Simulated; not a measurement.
System: Rb.

```
Rb
1.0
     7.21233    0.00000    0.00000
     0.00000    7.21233    0.00000
     0.00000    0.00000    7.21233
Rb
4
Direct
  0.00000 0.00000 0.00000
  0.50000 0.50000 0.00000
  0.50000 0.00000 0.50000
  0.00000 0.50000 0.50000
```

Space group Fm-3m; computed without spin polarisation.

All numbers below come from an electronic-structure code, DFT r2SCAN, scalar-relativistic, plane waves, PAW.

Predict the valence pseudo-density and electron localisation function between the atoms.

Rb–Rb (5.10 Å): ρ at the midpoint is about 0.01 e/Å³; the ELF is about 0.25 at the midpoint (no localised pair shows between them).

Does the calculation make it a metal, or give it a gap?

It has no gap at the Fermi level in this calculation.

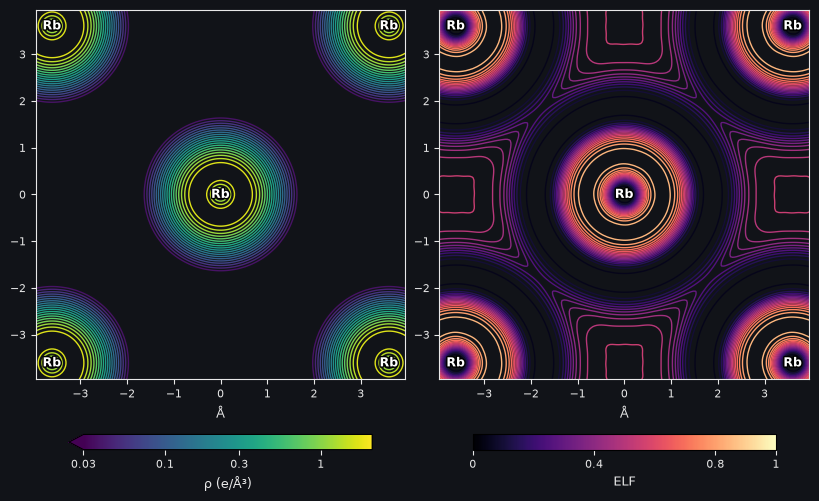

Computed valence pseudo-density and electron localisation function on the (010) plane of the conventional cell, in this order. 

In a PAW calculation such maps are meaningful between the atoms, not at the nuclei.

Timing: the r2SCAN cell relaxation behind this took 13 s of wall time on one thread of Arm Neoverse V2, with a peak memory of 0.61 GiB. Command: `dft run input.yaml --threads 1 --pin off --max-ram 2560MiB --backend cpu --events-out ev --progress --plain --runs-dir out`. The host was shared, and the program was a development build.
